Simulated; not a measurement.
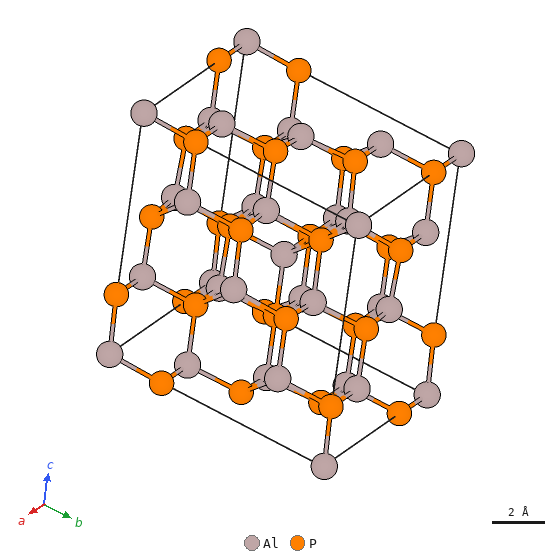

Ball-and-stick drawing of the structure, looking slightly off an axis. Lines trace the edges of the supercell. The host is AlP, in a cell of 32 sites, and the cell carries a charge of +1.

### Which defect is modelled here, and what are its neighbours?

An interstitial aluminium atom. It is bonded to four P in a tetrahedral arrangement at about 2.4 Å.

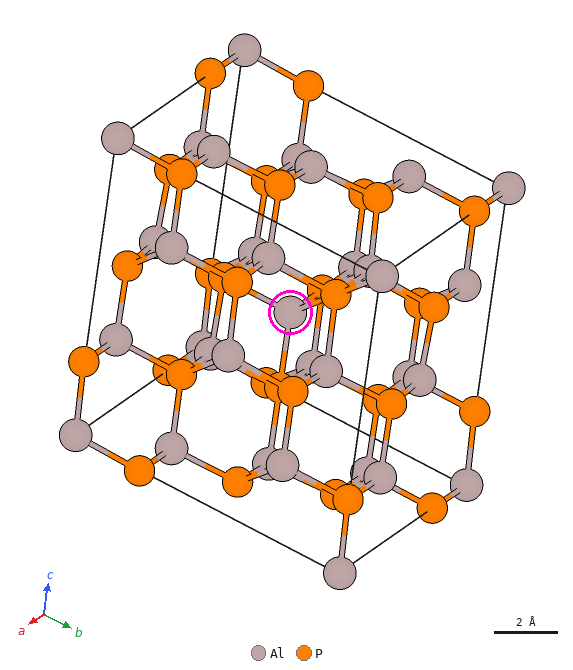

The same cell with a ring at the defect's site.

The atoms were relaxed in the host's cell with DFT PBE, scalar-relativistic, plane waves, PAW.

The PBE relaxation behind this took 34 s of wall time on 4 threads of Intel Xeon Platinum 8259CL (Skylake/Cascade Lake). Shared machine; development build.
